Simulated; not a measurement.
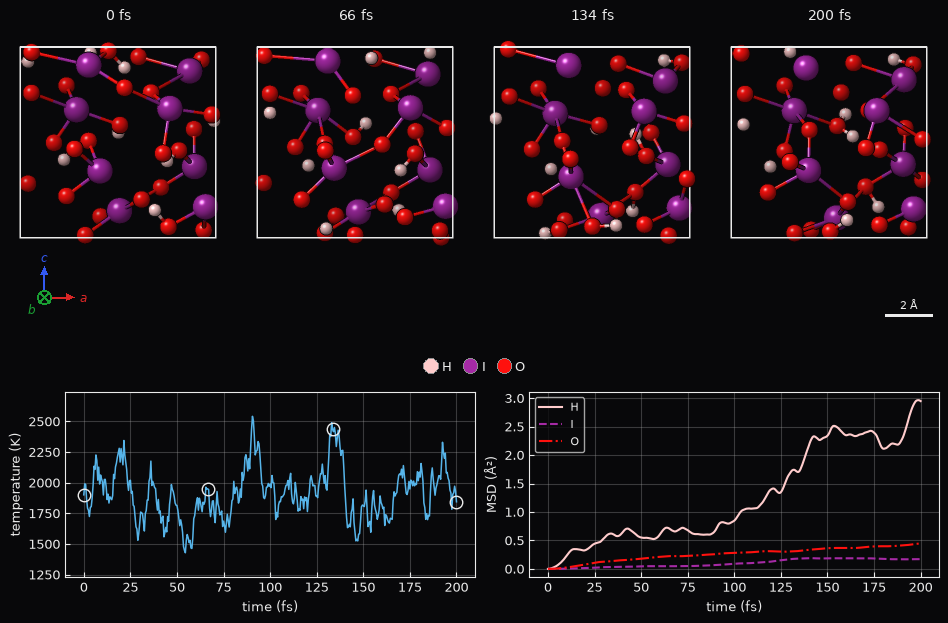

First-principles dynamics of a 40-atom cell of HIO3, 200 fs long. It starts from the last geometry of an earlier run, with fresh velocities. Frames and the history of the run. Style: ball-and-stick. Shown: the simulation cell, along the b axis. Atoms that leave the cell re-enter on the other side. Bonds to atoms that aren't drawn are left out.

All numbers below come from DFT PBE-D3(BJ), scalar-relativistic, plane waves, PAW. Set-up: plane-wave cutoff 420 eV; k-point mesh 1 × 1 × 1; Fermi-Dirac smearing 0.05 eV; low-accuracy preset; Langevin thermostat (NVT); set temperature 1950 K; time step 0.5 fs; friction 0.05 per fs.

The input:
```yaml
accuracy: low
crystal:
  lattice:
    - [-5.830766, -6.008204, 0.0]
    - [5.830766, -6.008204, 0.0]
    - [0.0, 0.0, 8.164243]
  atoms:
    - { symbol: H, position: [-0.01293899, 0.35443304, 0.60915439] }
    - { symbol: H, position: [0.74749181, 0.47973236, 0.39796368] }
    - { symbol: H, position: [0.0362387, 0.75094799, 0.91990739] }
    - { symbol: H, position: [0.35566373, 0.4496838, -0.03543325] }
    - { symbol: I, position: [0.28379731, 0.63842883, 0.66719187] }
    - { symbol: I, position: [0.88772435, 0.75263184, 0.36919616] }
    - { symbol: I, position: [0.86257581, 0.55694191, 0.87067245] }
    - { symbol: I, position: [0.94380133, 0.13389936, 0.15854232] }
    - { symbol: O, position: [0.03579297, 0.95588623, 0.27993524] }
    - { symbol: O, position: [0.05317011, 0.51281415, 0.75542335] }
    - { symbol: O, position: [0.23223773, 0.26168639, 0.2147737] }
    - { symbol: O, position: [0.66461253, 0.32121573, 0.75726471] }
    - { symbol: O, position: [0.32832136, 0.57051086, 0.00981209] }
    - { symbol: O, position: [0.92299899, 0.74888076, 0.92960592] }
    - { symbol: O, position: [0.80813994, 0.55365593, 0.45343186] }
    - { symbol: O, position: [-0.02405418, 0.23770419, 0.6422316] }
    - { symbol: O, position: [0.05426214, 0.10783077, 0.96900258] }
    - { symbol: O, position: [0.93420085, 0.41215745, 0.03628218] }
    - { symbol: O, position: [0.88503334, 0.84930584, 0.56559173] }
    - { symbol: O, position: [0.16869592, 0.71094254, 0.49409355] }
    - { symbol: H, position: [0.49765499, 0.78183556, 0.54736428] }
    - { symbol: H, position: [0.21968257, 0.96766801, 0.40507536] }
    - { symbol: H, position: [0.52909672, 0.32912052, 0.88807424] }
    - { symbol: H, position: [0.68425276, 1.0287333, 0.1407313] }
    - { symbol: I, position: [0.76094708, 0.15684063, 0.67382491] }
    - { symbol: I, position: [0.40358669, 0.19655993, 0.3464148] }
    - { symbol: I, position: [0.34655119, 0.06886422, 0.9011923] }
    - { symbol: I, position: [0.50424698, 0.64579009, 0.13798276] }
    - { symbol: O, position: [0.61692466, 0.45688722, 0.19693694] }
    - { symbol: O, position: [0.52947964, 1.02099153, 0.78248614] }
    - { symbol: O, position: [0.7154713, 0.81718843, 0.2601829] }
    - { symbol: O, position: [0.23296558, 0.8169691, 0.79428681] }
    - { symbol: O, position: [0.75401008, 0.09128843, 0.05369825] }
    - { symbol: O, position: [0.44664189, 0.2746827, 0.97642696] }
    - { symbol: O, position: [0.27382104, 1.05400962, 0.46190897] }
    - { symbol: O, position: [0.50582677, 0.68031562, 0.58696573] }
    - { symbol: O, position: [0.60124429, 0.66235883, 0.94423064] }
    - { symbol: O, position: [0.40676121, 0.98548751, 0.10826582] }
    - { symbol: O, position: [0.34567526, 0.34535571, 0.50403619] }
    - { symbol: O, position: [0.72615018, 0.10514562, 0.43861621] }
basis:
  ecutwfc: 420.0
kpoints:
  mp_grid: { grid: [1, 1, 1] }
hamiltonian:
  xc: pbe
  dispersion: d3bj
scf:
  occupations: { method: fermi_dirac, width: 0.05 }
  lower_state_search: "off"
md:
  timestep: 0.5
  n_steps: 400
  ensemble: nvt_langevin
  temperature: 1950.0
  initial_velocities: maxwell_boltzmann
  seed: 799510
  friction: 0.05
```

Run as
```bash
dft run input.yaml --threads 2 --pin off --max-ram 5120MiB --backend cpu --events-out ev --progress --plain --runs-dir out
```

> What happens in this trajectory?

In the second half of the run the atoms are, in the root-mean-square, this far from where they began (common drift taken out): H 1.41 Å, O 0.59 Å, I 0.40 Å. Against the typical shortest distance between atoms in the first frame, about 1.8 Å these are large excursions, but over 200 fs one can't yet tell strong vibration from the start of diffusion. 4 of the 40 free atoms end more than three quarters of that spacing from the start. Bond changes: 2 H–O bonds form between 120 fs and 198 fs; one I–O bond forms at about 160 fs; one H–O bond breaks at about 173 fs. Over the second half the temperature averages 1934 K (spread ±194 K). The potential energy is still drifting at the end, so the run hasn't reached equilibrium. The potential energy in the second half lies on average 80.7 meV per atom above the first frame.

Limits of the set-up: the program's low-accuracy preset was used.

The run took 29 min on 2 threads of Arm Neoverse V1 (shared host), peak memory 0.72 GiB.
